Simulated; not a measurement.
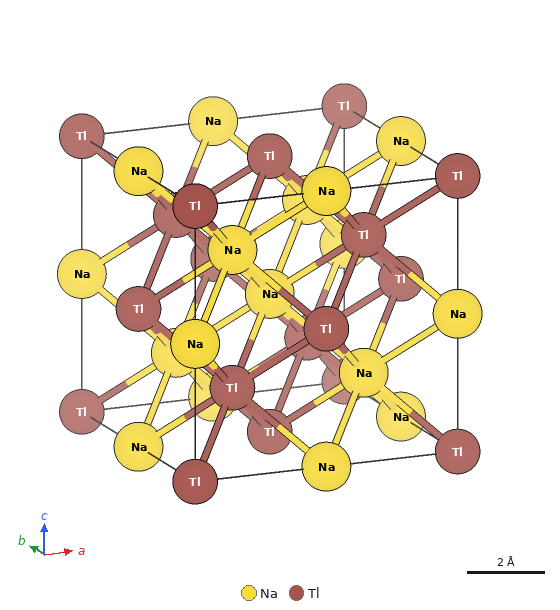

The starting point is a crystal of NaTl (set up in Fd-3m). Style: ball-and-stick. Shown: the conventional cell (4 times the calculation's cell), slightly off an axis. Lengths and directions refer to the drawn axes.

All numbers below come from an electronic-structure code, DFT PBEsol, scalar-relativistic, plane waves, PAW. Set-up: plane-wave cutoff 420 eV; occupations gaussian; smearing width 0.1 eV; no spin polarisation. The k-mesh is chosen for each cell (10×10×10, 8×8×8).

The variant: Every sodium atom is replaced by caesium, which gives CsTl. Cell and atoms are relaxed again (to zero pressure within 0.1 GPa, forces under 0.01 eV/Å).

Input file:
```yaml
crystal:
  lattice:
    - [0.0, 4.3711969707, 4.3711969707]
    - [4.3711969707, 0.0, 4.3711969707]
    - [4.3711969707, 4.3711969707, 0.0]
  atoms:
    - { symbol: Cs, position: [0.5, 0.5, 0.5] }
    - { symbol: Cs, position: [0.75, 0.75, 0.75] }
    - { symbol: Tl, position: [0.0, 0.0, 0.0] }
    - { symbol: Tl, position: [0.25, 0.25, 0.25] }
basis:
  ecutwfc: 420
kpoints:
  mp_grid: { grid: [8, 8, 8] }
hamiltonian:
  xc: pbesol
scf:
  occupations: { method: gaussian, width: 0.1 }
output:
  forces: true
  stress: true
  eigenvalues: true
relax:
  adjacent_minimum: "off"
  f_tol: 0.01
  max_steps: 60
  cell: { stress_tol: 0.1 }
```

Run as
```bash
dft run input.yaml --threads 1 --pin off --max-ram 2560MiB --backend cpu --events-out ev --progress --plain --runs-dir out
```

### Predict the response.

The volume per atom goes from 26.11 to 38.44 Å³. The volume changes by +47.2 %, with a = b = c 7.476 → 8.504 Å (+13.8 %). The space group stays Fd-3m (No. 227).

The changed structure in the same view:

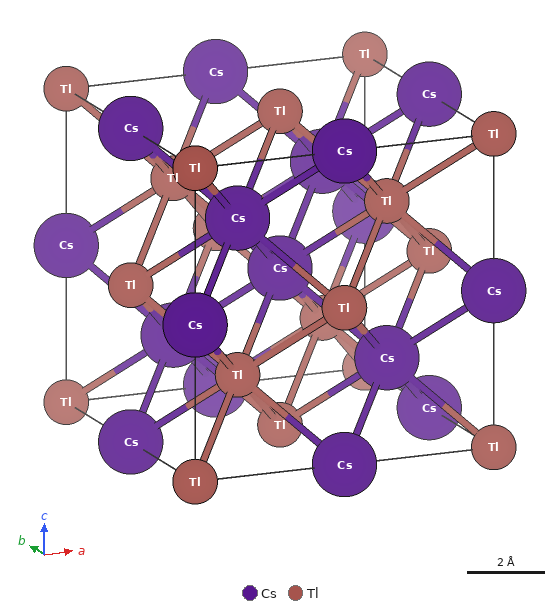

Time and hardware: of two of the runs behind this (PBEsol cell relaxation; inputs of 4 atoms), the shorter took 18 s of wall time and the longer 47 s, on one thread of Arm Neoverse V1 or Arm Neoverse V2. The hosts were shared, so the times are rough. The program was a development build.
